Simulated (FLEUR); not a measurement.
**Nb: 5 runs along one coordinate**

System: Nb (1 atom in the cell).
Method: Kohn-Sham DFT of a periodic cell, SCAN, all-electron, no spin polarisation (FLEUR MaX-R8.1 (later development tree)).

The 5 runs differ only in the geometry, by an even scaling of the cell at fixed fractional positions. The structure derives from an entry of the Crystallography Open Database.

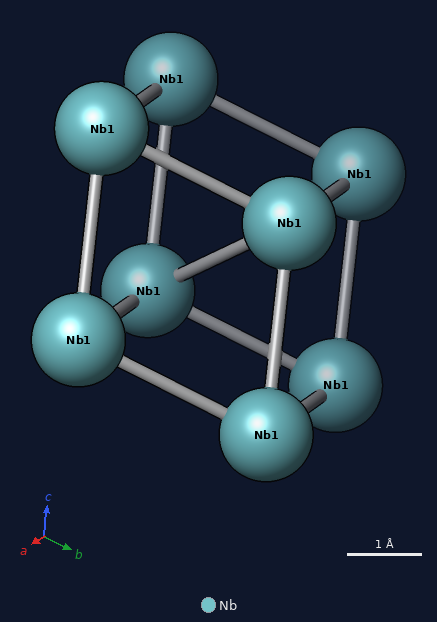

Figure 1. The structure of run 3 (ball-and-stick view of the cell of the calculation, seen slightly off an axis; atoms are numbered from 1 in the order of the input).

## Input of run 3
```
<?xml version="1.0" encoding="UTF-8" standalone="no"?>
<fleurInput fleurInputVersion="0.39">
   <comment>
      Nb                                                                                                  
   </comment>
   <calculationSetup>
      <cutoffs Kmax="4.1" Gmax="12.7" GmaxXC="12.7" numbands="0"/>
      <scfLoop itmax="60" minDistance="0.00001" maxIterBroyd="15" imix="Anderson" alpha="0.05" precondParam="0.0" spinf="2.0" sdNocoIR="T"/>
      <coreElectrons ctail="F" frcor="F" kcrel="0" coretail_lmax="0"/>
      <xcFunctional name="LibXC" relativisticCorrections="F">
         <LibXCName exchange="mgga_x_scan" correlation="mgga_c_scan"/>
         <AuxGGA exchange="117" correlation="130"/>
      </xcFunctional>
      <magnetism jspins="1"/>
      <soc l_soc="F" theta="0.0" phi="0.0" spav="F"/>
      <expertModes spex="0" secvar="F"/>
      <geometryOptimization l_f="F" forcealpha="1.0" forcemix="BFGS" epsdisp="0.00001" epsforce="0.00001"/>
      <ldaU l_linMix="F" mixParam="0.05" spinf="1.0"/>
   </calculationSetup>
   <cell>
      <bzIntegration valenceElectrons="13.0" mode="hist" fermiSmearingEnergy="0.00183747">
         <kPointListSelection listName="default-1"/>
         <!-- k-points included here -->
         <xi:include xmlns:xi="http://www.w3.org/2001/XInclude" href="kpts.xml"> </xi:include>
      </bzIntegration>
      <!-- symmetry operations included here -->
      <xi:include xmlns:xi="http://www.w3.org/2001/XInclude" href="sym.xml"> </xi:include>
      <bulkLattice scale="1.0000000000">
         <bravaisMatrix>
            <row-1>   -3.1444097850281700     3.1444097850281700     3.1444097850281700</row-1>
            <row-2>    3.1444097850281700    -3.1444097850281700     3.1444097850281700</row-2>
            <row-3>    3.1444097850281700     3.1444097850281700    -3.1444097850281700</row-3>
         </bravaisMatrix>
      </bulkLattice>
   </cell>
   <atomSpecies>
      <species name="Niobium (Nb)" element="Nb" atomicNumber="41">
         <mtSphere radius="2.47" gridPoints="833" logIncrement="0.015"/>
         <atomicCutoffs lmax="10" lnonsphr="8"/>
         <electronConfig flipSpins="F">
            <coreConfig>(1s1/2) (2s1/2) (2p1/2) (2p3/2) (3s1/2) (3p1/2) (3p3/2) (3d3/2) (3d5/2)</coreConfig>
            <valenceConfig>(4s1/2) (4p1/2) (4p3/2) (5s1/2) (4d3/2) (4d5/2)</valenceConfig>
            <stateOccupation state="(5s1/2)" spinUp="0.500000" spinDown="0.500000"/>
            <stateOccupation state="(4d3/2)" spinUp="0.800000" spinDown="0.800000"/>
            <stateOccupation state="(4d5/2)" spinUp="1.200000" spinDown="1.200000"/>
         </electronConfig>
         <energyParameters s="5" p="5" d="4" f="4"/>
         <lo type="SCLO" l="0" n="4" eDeriv="0"/>
         <lo type="SCLO" l="1" n="4" eDeriv="0"/>
         <lo type="SCLO" l="1" n="4" eDeriv="1"/>
         <lo type="SCLO" l="2" n="4" eDeriv="2"/>
         <lo type="SCLO" l="3" n="4" eDeriv="2"/>
      </species>
   </atomSpecies>
   <atomGroups>
      <atomGroup species="Niobium (Nb)">
         <relPos label="                   1">.0000000000 .0000000000 .0000000000</relPos>
         <force calculate="T" relaxXYZ="TTT"/>
      </atomGroup>
   </atomGroups>
   <output dos="F" band="F" slice="F">
      <checks vchk="F" cdinf="F"/>
      <bandDOS minEnergy="-.5*Htr" maxEnergy="0.5*Htr" sigma="0.015" storeEVData="T"/>
      <vacuumDOS vacdos="F" integ="F" star="F" nstars="0" locx1="0.0" locy1="0.0" locx2="0.0" locy2="0.0" nstm="0" tworkf="0.0"/>
      <unfoldingBand unfoldBand="F" supercellX="1" supercellY="1" supercellZ="1"/>
      <plotting iplot="0" polar="F">
         <plot TwoD="T" vec1="  1.0  0.0  0.0" vec2="  0.0  1.0  0.0" vec3="  0.0  0.0  1.0" zero="  0.0  0.0  0.0" file="plot"/>
      </plotting>
      <chargeDensitySlicing numkpt="0" minEigenval="0.0" maxEigenval="0.0" nnne="0" pallst="F"/>
      <specialOutput eonly="F"/>
      <moessbauerParams electricFieldGradient="T" isomerShift="T" coreHyperfine="T" valenceHyperfine="T"/>
      <magneticCircularDichroism mcd="F" energyLo="-10.0" energyUp="0.0"/>
   </output>
  <!-- We include the file relax.xml here to enable relaxations (see documentation) -->
  <xi:include xmlns:xi="http://www.w3.org/2001/XInclude" href="relax.xml"> <xi:fallback/> </xi:include>
</fleurInput>
```

Command:
```bash
inpgen -f crystal.txt -profile fastHighL; fleur_MPI
```

Run 4 has the same physical settings and fractional positions; its lattice vectors (Å) are:
```
  -1.685847    1.685847    1.685847
   1.685847   -1.685847    1.685847
   1.685847    1.685847   -1.685847
```

## Results, with one run withheld

```csv
run,volume per atom (Å³),"free energy per atom, from the lowest run given (meV)"
1,17.322,10.84
2,17.691,0.00
3,18.428,4.49
4,19.165,?
5,19.534,66.49
```

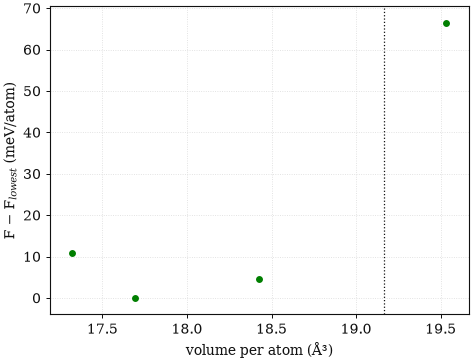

Figure 2. Free energy per atom of the runs given; the dotted line marks run 4.

Estimate the energy of run 4 from the others.

A quadratic polynomial in V^(−2/3) (the Birch–Murnaghan form), fitted to the 4 runs given, misses them by at most 0.14 meV per atom. With x = V^(−2/3) − 0.14447 Å⁻², it reads F = −0.22766 − 3003 x + 1.0765e+06 x² (meV per atom). At run 4 it gives 39.46 meV per atom, and the run itself gives 39.31. The fit has its minimum at 17.950 Å³ per atom, where V d²F/dV² gives 182 GPa: the bulk modulus at this level, since symmetry fixes the shape and the positions.

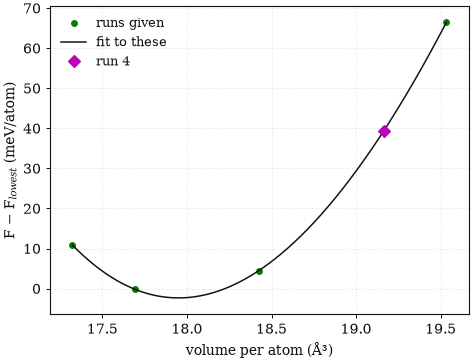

Figure 3. The fit and the withheld run.

## End of the output (run 4)
```
[...]
The functional 'Perdew, Burke & Ernzerhof' is a correlation functional, it belongs to the 'GGA' family and is defined in the reference(s):
[1] J. P. Perdew, K. Burke, and M. Ernzerhof.,  Phys. Rev. Lett. 77, 3865 (1996)
[2] J. P. Perdew, K. Burke, and M. Ernzerhof.,  Phys. Rev. Lett. 78, 1396 (1997)
 Using same functional for VXC and EXC

 Iteration:    17   Distance:       0.00013842 me/bohr^3
The functional 'Hammer, Hansen, and Norskov' is an exchange functional, it belongs to the 'GGA' family and is defined in the reference(s):
[1] B. Hammer, L. B. Hansen, and J. K. Nørskov.,  Phys. Rev. B 59, 7413 (1999)
The functional 'Perdew, Burke & Ernzerhof' is a correlation functional, it belongs to the 'GGA' family and is defined in the reference(s):
[1] J. P. Perdew, K. Burke, and M. Ernzerhof.,  Phys. Rev. Lett. 77, 3865 (1996)
[2] J. P. Perdew, K. Burke, and M. Ernzerhof.,  Phys. Rev. Lett. 78, 1396 (1997)
 Using same functional for VXC and EXC

 Iteration:    18   Distance:       0.00004821 me/bohr^3
The functional 'Hammer, Hansen, and Norskov' is an exchange functional, it belongs to the 'GGA' family and is defined in the reference(s):
[1] B. Hammer, L. B. Hansen, and J. K. Nørskov.,  Phys. Rev. B 59, 7413 (1999)
The functional 'Perdew, Burke & Ernzerhof' is a correlation functional, it belongs to the 'GGA' family and is defined in the reference(s):
[1] J. P. Perdew, K. Burke, and M. Ernzerhof.,  Phys. Rev. Lett. 77, 3865 (1996)
[2] J. P. Perdew, K. Burke, and M. Ernzerhof.,  Phys. Rev. Lett. 78, 1396 (1997)
 Using same functional for VXC and EXC

 Iteration:    19   Distance:       0.00001393 me/bohr^3
The functional 'Hammer, Hansen, and Norskov' is an exchange functional, it belongs to the 'GGA' family and is defined in the reference(s):
[1] B. Hammer, L. B. Hansen, and J. K. Nørskov.,  Phys. Rev. B 59, 7413 (1999)
The functional 'Perdew, Burke & Ernzerhof' is a correlation functional, it belongs to the 'GGA' family and is defined in the reference(s):
[1] J. P. Perdew, K. Burke, and M. Ernzerhof.,  Phys. Rev. Lett. 77, 3865 (1996)
[2] J. P. Perdew, K. Burke, and M. Ernzerhof.,  Phys. Rev. Lett. 78, 1396 (1997)
 Using same functional for VXC and EXC

 Iteration:    20   Distance:       0.00000350 me/bohr^3

 ********************************************************************
 Run finished successfully
 Stop message:
   all done
 ********************************************************************
```

Run times: 5 timed runs behind this (SCAN equation of state) took 19 to 22 s of wall time each (median 20 s), on one thread of Arm Neoverse V1. The hosts were shared, so the times are rough.
